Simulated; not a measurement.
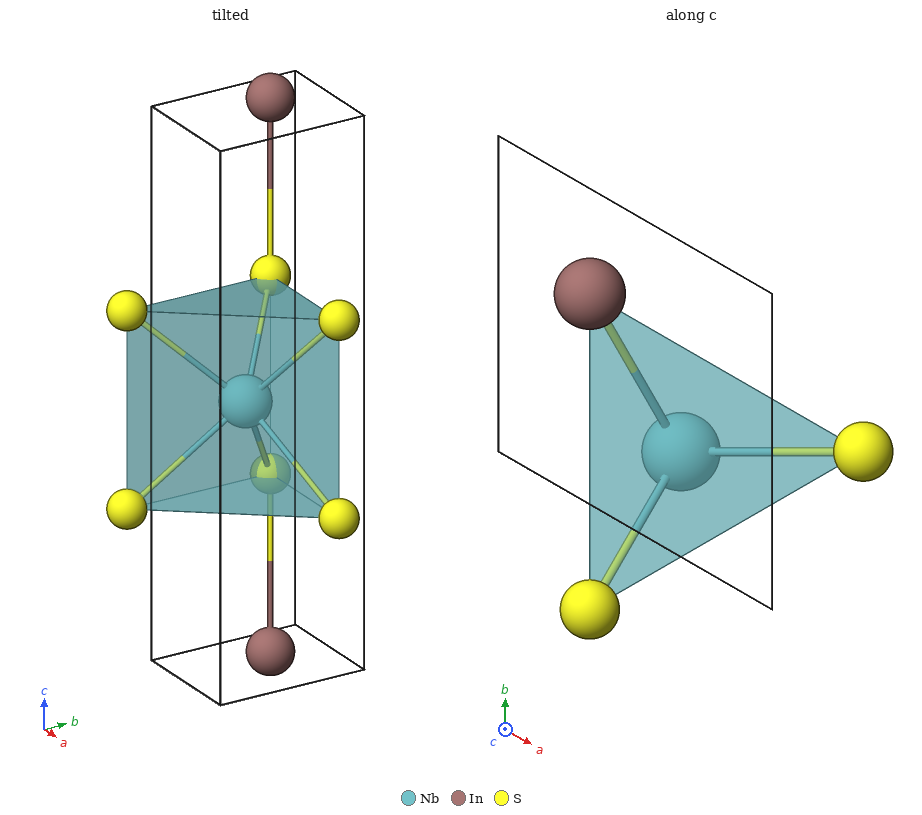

Shown here is a polyhedral view of the crystal, taken slightly off an axis and along the c axis. The conventional unit cell is drawn as a box. Some atoms of the next cells are drawn as well. Cell: a = 3.32 Å, b = 3.32 Å, c = 8.71 Å, α = 90.00°, β = 90.00°, γ = 120.00°.

The starting point was a structure listed in the Materials Project. Earlier steps of the study may have refined or changed the cell and positions. A calculation with the program used it as input.

### Describe the crystal.

The stoichiometry is NbInS2. Its lattice is primitive hexagonal, its space group P-6m2 (No. 187). The cell comprises 1 formula unit: 1 Nb, 1 In, 2 S. The polyhedra are NbS6 trigonal prisms; they share edges. Around each Nb lie six S in a trigonal prismatic arrangement at about 2.5 Å. Each In atom has two S in a linear arrangement at about 2.8 Å around it. Around each S lie three Nb and one In (about 2.5 Å to Nb, 2.8 Å to In). Some metal-metal contacts may not be counted. The bonds build a three-dimensional framework.

The calculation: DFT r2SCAN, scalar-relativistic, plane waves, PAW, with a 500 eV plane-wave basis, a 15×15×6 k-point mesh, Gaussian smearing of 0.1 eV, no spin polarisation.

### Predict the gap.

No gap: in this calculation bands cross the Fermi level.

### What does a Bader analysis give?

Nb +1.58 e; In +0.40 e; S -0.99 e.

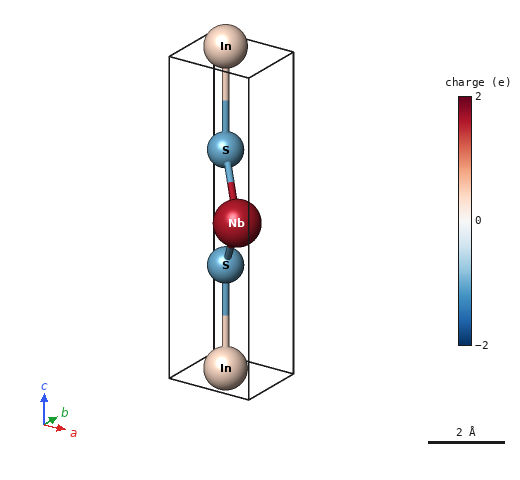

The atoms coloured by those charges. The run's cell of 4 atoms is drawn.

### Do the forces and the stress vanish for this geometry?

Yes. All forces vanish to within 0.01 eV/Å. The pressure is 0.0 GPa, close to zero.

Run time: the r2SCAN single point behind this (4 atoms in its input) took 3.3 min of wall time on one thread of Arm Neoverse V1. The command was `dft run input.yaml --threads 1 --pin off --max-ram 2560MiB --backend cpu --events-out ev --progress --plain --runs-dir out`. The host was shared, so the time is rough. The program was a development build.
